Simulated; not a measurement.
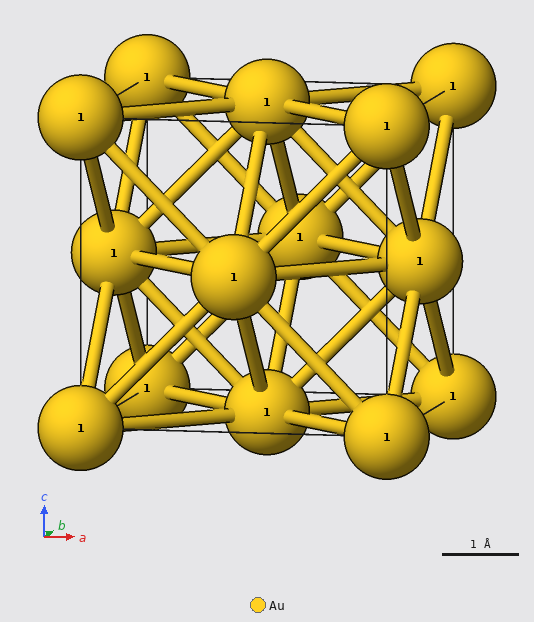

*The input geometry (ball-and-stick view of the cell 4 times as large as that of the calculation, set on its symmetry axes, seen slightly off an axis; atoms are numbered from 1 in the order of the input). An atom can appear more than once, as a periodic image.*

**Run report: Au, band-structure calculation**

- system: Au (Fm-3m, 1 atom in the cell)
- method: DFT PBEsol, scalar-relativistic, plane waves, PAW, no spin polarisation

The structure derives from an entry of the Crystallography Open Database. Figures and captions count atoms from 1; the log counts them from 0 in places.

Input file
```yaml
crystal:
  lattice:
    - [0.0, 2.079056651, 2.079056651]
    - [2.079056651, 0.0, 2.079056651]
    - [2.079056651, 2.079056651, 0.0]
  atoms:
    - { symbol: Au, position: [0.0, 0.0, 0.0] }
basis:
  ecutwfc: 420
kpoints:
  mp_grid: { grid: [18, 18, 18] }
  band_path:
    path:
      - [[0.0, 0.0, 0.0], [0.5, 0.0, 0.5], [0.625, 0.25, 0.625]]
      - [[0.375, 0.375, 0.75], [0.0, 0.0, 0.0], [0.5, 0.5, 0.5], [0.5, 0.25, 0.75], [0.5, 0.0, 0.5]]
    npoints: 14
hamiltonian:
  xc: pbesol
scf:
  occupations: { method: gaussian, width: 0.1 }
  n_extra_bands: 6
output:
  forces: true
  stress: true
  eigenvalues: true
  populations: true
  dos: { projected: true, de: 0.02, nscf_kmesh: { grid: [27, 27, 27] } }
  bader: true
  write_density: true
  write_potential: true
  elf: true
  volumetric_format: npy
```

Launched with:
```bash
dft run input.yaml --threads 1 --pin off --max-ram 2560MiB --backend cpu --events-out ev --progress --plain --runs-dir out
```

Log
```
scf.n_extra_bands = 6 over 10 filled bands (N_el = 19.0): the run solves 16 bands
Engine: dft, aarch64-unknown-linux-gnu
Pseudopotentials: kind: paw
Pseudopotential: Au, paw, valence charge 19, recommended cutoff 420 eV (normal), Au.paw
Functional definition: PBEsol
  exchange = pbesol_x
  correlation = pbesol_c
Crystal: 1 atoms, lattice volume = 17.973 Å³
Basis set: ecut = 420 eV, 339 PW (Γ), exchange–correlation on 40×40×40 points (8 copies of the dense FFT grid, shifted against one another)
Bands: 16, of which v1, the nominal top of the filled ones, is band 10 counted from 1 (9 counted from 0)
Symmetry: 48 space group operations
Space group: Fm-3m (ITA 225), of the structure as read, at distance tolerance 2.6e-5 Å
k-points: 195 of 5832
Non-local potential: Au, projectors of the file, l = 0: 3, l = 1: 2, l = 2: 2, l = 3: 1
PAW form: soft (Blöchl's): semilocal exchange-correlation on the pseudo side does not see the compensation charge
PAW frozen core: Au, regenerated for the run's functional, and the local potential with it (the file was generated under x = pbe(κ = 0.804, μ = 0.2195149727645171), c = pbe(β = 0.06672455060314922))
PAW one-centre angular grid: Au, 590 points (default); XC on 64 Gauss nodes
Initial density: superposition of atomic densities (neutral atoms: chi_scale 0, normalization atom), corrected by the library's trained network
Initial wavefunctions: pseudopotential atomic-orbital guess
Functional: x = pbesol(κ = 0.804, μ = 0.12345679012345678), c = pbesol(β = 0.046)
SCF iter   1: F=—  HF=-13007.077042 eV  |F-HF|=—  |Δ(HF+E_count)|=         —  Δρ=6.24e-3  dr2=6.66e-3  ethr=1.77e-3  ⟨swp⟩=4.8  Hψ=15325  notcnv=0  defer=14
preconditioner: auto → none  [metal: Δε(μ)=0.023 eV  Ē_g=19.026 eV  σ=0.100 eV  W_gap=0.13  n_scr=8 (ndim 8)  ℏωp=29.0 eV  f_vac=0.000  D(μ)=0.27/eV (n_scr^D=0)  sad-step TF]
SCF iter   2: F=—  HF=-13007.075412 eV  |F-HF|=—  |Δ(HF+E_count)|=   1.63e-3  Δρ=2.73e-3  dr2=1.20e-3  ethr=3.51e-5  ⟨swp⟩=1.0  Hψ=4680  notcnv=0  defer=22
SCF iter   3: F=—  HF=-13007.075067 eV  |F-HF|=—  |Δ(HF+E_count)|=   3.45e-4  Δρ=4.19e-4  dr2=1.27e-5  ethr=6.29e-6  ⟨swp⟩=2.1  Hψ=3669  notcnv=0  defer=22
SCF iter   4: F=—  HF=-13007.075075 eV  |F-HF|=—  |Δ(HF+E_count)|=   7.95e-6  Δρ=4.45e-5  dr2=1.31e-7  ethr=6.71e-8  ⟨swp⟩=2.7  Hψ=4487  notcnv=0  defer=22
iter 5 did not close the SCF: its close was put off for the readings that it lacked (scf_convergence_deferred on its scf_iter line)
SCF iter   5: F=-13007.075075 eV  HF=-13007.075075 eV  |F-HF|=6.48e-10  |Δ(HF+E_count)|=   1.47e-7  Δρ=3.38e-6  dr2=1.38e-9  ethr=6.91e-10  ⟨swp⟩=2.9  Hψ=4539  notcnv=0  defer=22
SCF iter   6: F=-13007.075075 eV  HF=-13007.075075 eV  |F-HF|=3.82e-11  |Δ(HF+E_count)|=  1.04e-10  Δρ=5.64e-7  dr2=4.98e-11  ethr=7.27e-12  ⟨swp⟩=7.7  Hψ=16725  notcnv=0
SCF 1 converged in 6 iterations: F = -13007.075075 eV  dr2 = 4.98e-11
  greatest PAW one-centre occupation: 1.001 electrons in one spin orbital (limit 2), on the Au atom at site 0 (counted from 0), in its partial waves of l = 0
NSCF: frozen V_eff on 86 k-points
NSCF: frozen V_eff on 560 k-points
SCF converged after 6 iterations
Free energy (F): -13007.075075 eV
Harris-Foulkes:  -13007.075075 eV  (|F-HF|=3.82e-11)
Internal energy: -13007.073752 eV  (E = F + TS)
E sigma→0 (E₀):  -13007.074413 eV
Entropy (-TS):   -0.001324 eV (-1.324 meV/atom)
Fermi energy:    18.961694 eV
--- Per-component energies (eV) ---
  E_band       = -233.390076
  E_kinetic    = 603.517148
  E_local      = -1784.929993  (includes V_loc(G=0)·N_el)
  E_nonlocal   = 77.788423
  E_hartree    = 753.849180
  E_xc         = -225.971151
  E_vxc        = -273.788192  (∫ρ·V_xc dr)
  E_paw        = -9565.751839  (= ΣΔE_a)
  E_vpaw       = -363.677550  (= ΣTr[D̂ρ^β])
  E_aug_tail   = 0.001341  (compensation charges beyond the density's cutoff)
  E_ewald      = -2865.886340
  E_core_change = 0.309479  (= ΣΔE_core)
  E_smearing   = -0.001324  (= −TS)
  E_closure    = 0.000000  (closes the sum)
  Σ components = -13007.075075   (vs F -13007.075075, Δ=0.00e0)
--- Forces (eV/Å), atoms counted from 1 ---
  atom   1  Au    -0.00000000     0.00000000    -0.00000000
  max |Σ_I F_I| component: 1.40e-31 eV/Å
--- Stress (GPa, compression-positive) ---
       -8.128292       0.000000      -0.000000
       -0.000000      -8.128292      -0.000000
       -0.000000       0.000000      -8.128292
  P = ⅓ Tr σ = -8.1283 GPa (-81.283 kbar)
--- Band table (eV; the first three rows and the last of 195) ---
  k-point 0: bands = ["-86.2876", "-37.6014", "-37.6014", "-37.6014", "9.6322", "14.6128", "14.6128", "14.6128", "16.0110", "16.0110", "33.4888", "37.1861", "37.1861", "37.1861", "41.9089", "45.8442"]
  k-point 1: bands = ["-86.2873", "-37.6068", "-37.6022", "-37.6022", "9.7354", "14.5804", "14.6475", "14.6475", "15.9956", "15.9956", "33.6011", "36.4746", "37.2982", "37.2982", "42.4707", "44.6825"]
  k-point 2: bands = ["-86.2866", "-37.6223", "-37.6046", "-37.6046", "10.0370", "14.4983", "14.7382", "14.7382", "15.9644", "15.9644", "33.8183", "35.0300", "37.6106", "37.6106", "42.0340", "44.0788"]
  k-point 194: bands = ["-86.2758", "-37.7289", "-37.7115", "-37.6709", "13.4039", "13.8810", "14.5233", "15.9321", "17.4064", "23.4434", "24.4276", "25.7530", "28.0942", "40.4254", "41.7522", "42.0179"]
--- Löwdin populations: 1 site ---
  site symbol       q [e]
     0     Au     18.8390
  spilling = 0.008475 (of n_electrons = 19.000000)
--- Bader charges: 1 site ---
  site symbol  charge [e]  shift [e]
     0     Au      0.0000     0.0000
  estimated error of the sums over rays = 5.3e-7 e
```

File bader_charges.tsv
```
# site	symbol	x_ang	y_ang	z_ang	partial_charge_e	electrons	volume_ang3	relative_density_drop	shared_charge_e	partial_wave_shift_e
# quadrature_error_electrons = 5.3e-7
0	Au	0.0000	0.0000	0.0000	0.00000	79.00000	17.97	-	0.00000	0.00000
```

File populations.tsv
```
# site	symbol	l	j	q
# orbitals = lowdin
# n_electrons = 19.000000
# spilling = 0.008475
0	Au	0_5S	-	1.995365
0	Au	0_6S	-	1.095240
0	Au	1_5P	-	5.998757
0	Au	2_5D	-	9.749621
```

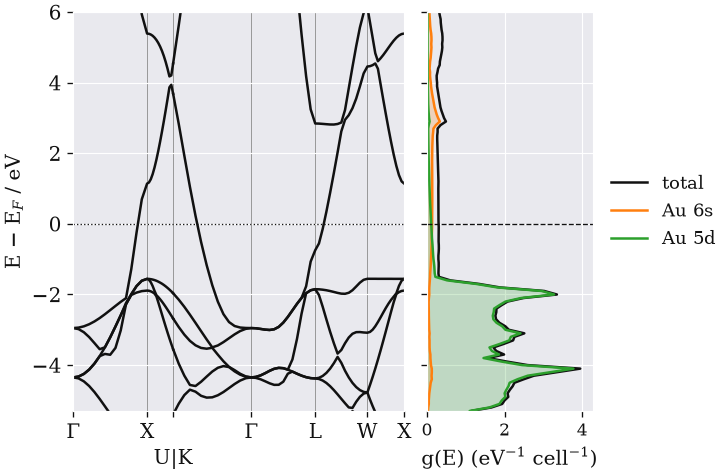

*Band structure along Γ–X–U|K–Γ–L–W–X and density of states (projected on Löwdin-orthogonalised atomic shells), with energies from the Fermi level.*

Bands cross the Fermi level: a metal at this level of theory.

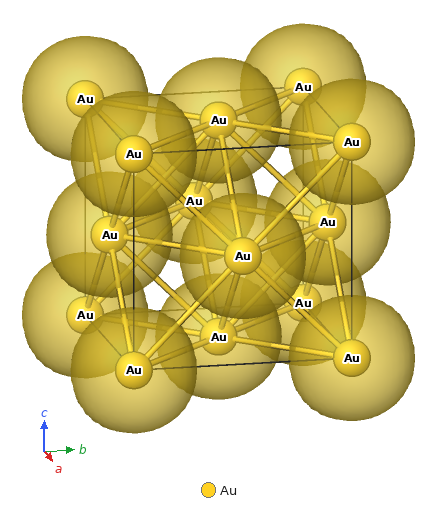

*Isosurface of the valence pseudo-density at 0.4 e/Å³ (yellow), seen slightly off an axis. Sticks mark near contacts. The outline is the cell set on symmetry axes.*

At this value the density breaks into separate islands; it holds about 85 % of the electrons treated as valence (semicore included). It is pinched off along the Au–Au (2.94 Å) contacts. On the grid the lowest density along these lines, outside the cores, is 0.25 e/Å³ (Au–Au, 2.94 Å). In a PAW calculation such maps are meaningful between the atoms, not at the nuclei.

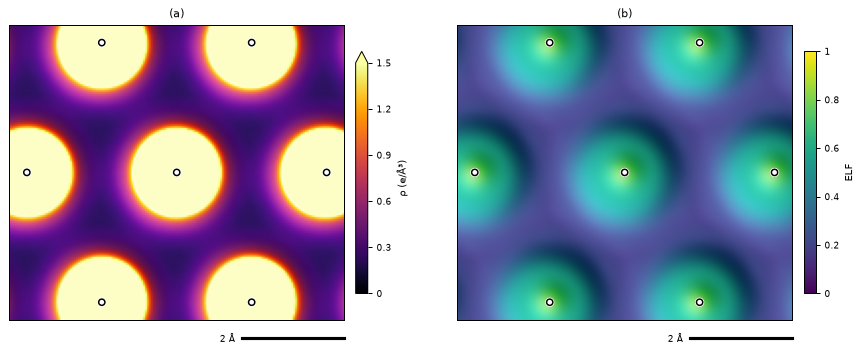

*(a) valence charge density (pseudo); (b) electron localisation function on the (111) plane of the conventional cell. Circles mark the nuclei in the plane (Au).*

Atoms in the plane: Au. Au–Au (2.94 Å): the density is about 0.26 e/Å³ at the midpoint; the ELF is about 0.20 at the midpoint (no shared electron pair). Away from the nuclei the density in this plane falls to 0.18 e/Å³ at its lowest. The strong features right at Au lie inside the PAW spheres (semicore, d or f shells) and say nothing about bonding.

Summary

```csv
quantity,value
outcome,converged
space group (tolerance 0.01 Å),Fm-3m (225)
electrons treated,19
free energy,−13007.0751 eV
Fermi energy,18.962 eV
gap on the k-point mesh,none (metallic)
pressure,−8.13 GPa
largest force (length of the vector),under 0.001 eV/Å
hardware,"1 thread of Arm Neoverse V1, 24 GiB of memory available, shared host"
wall time,13 s
peak memory,0.34 GiB
```

Notes

Spin–orbit coupling is left out, which matters for Au. The cell is under a tension of 8.1 GPa at this level, so it is not at its volume of zero pressure.
